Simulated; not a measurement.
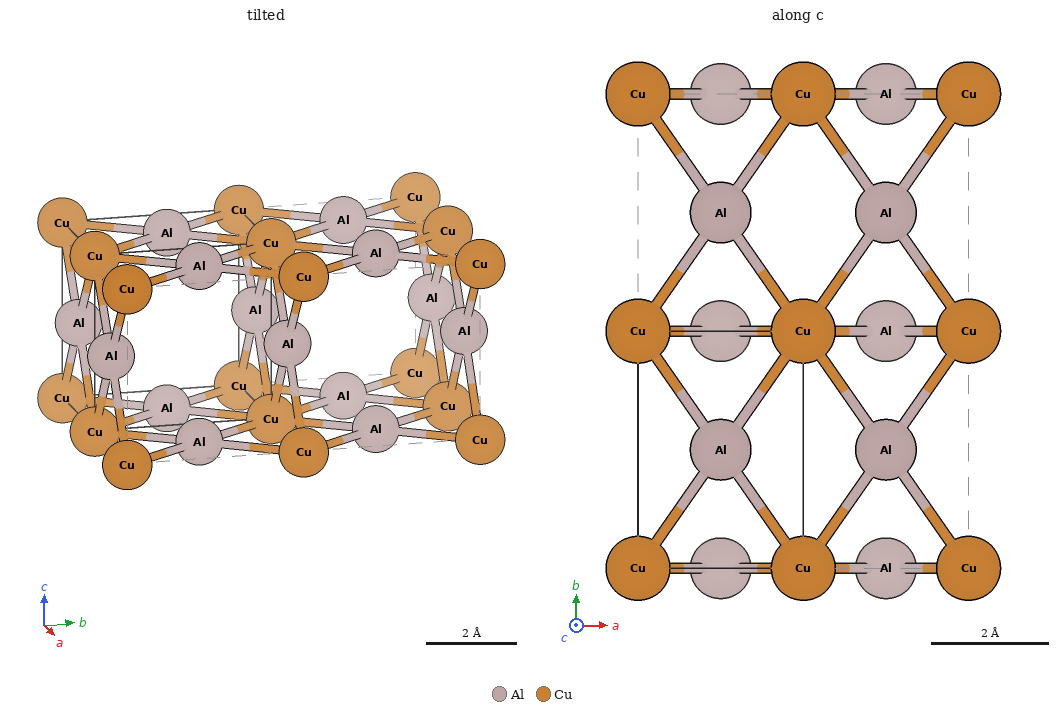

Drawn in the ball-and-stick manner and seen slightly off an axis and along the c axis. The drawing covers 2×2×1 cells, and the solid lines enclose one conventional unit cell.

Al2Cu, space group Pmm2 (No. 25), a = 2.85 Å, b = 4.08 Å, c = 4.08 Å, α = 90.00°, β = 90.00°, γ = 90.00°.

All computed values are from the program, DFT PBEsol, scalar-relativistic, plane waves, PAW. Settings: E_cut = 420 eV, k-points about 0.13 Å⁻¹ apart, Gaussian smearing of 0.15 eV, no spin polarisation.

> Does it come out as a metal, or with a gap?

No gap: in this calculation bands cross the Fermi level.

> What is the pressure at this volume?

The computed pressure is 0.6 GPa (compressed: it would expand).

Starting structure: a structure listed in the Materials Project. The cell was then strained or its atoms displaced on purpose. It was the input of a calculation with the program.

At this level of theory the run's own cell isn't at rest (forces up to 0.9 eV/Å), so its distances can differ from those at equilibrium, the more so the softer the solid.

The PBEsol single point behind this (6 atoms in its input) took 33 s of wall time on 2 threads of Arm Neoverse V1, with a peak memory of 0.68 GiB. Launch command: `dft run input.yaml --threads 2 --pin off --max-ram 5120MiB --backend cpu --events-out ev --progress --plain --runs-dir out`. The host was shared, so the time is rough. The program was a development build.
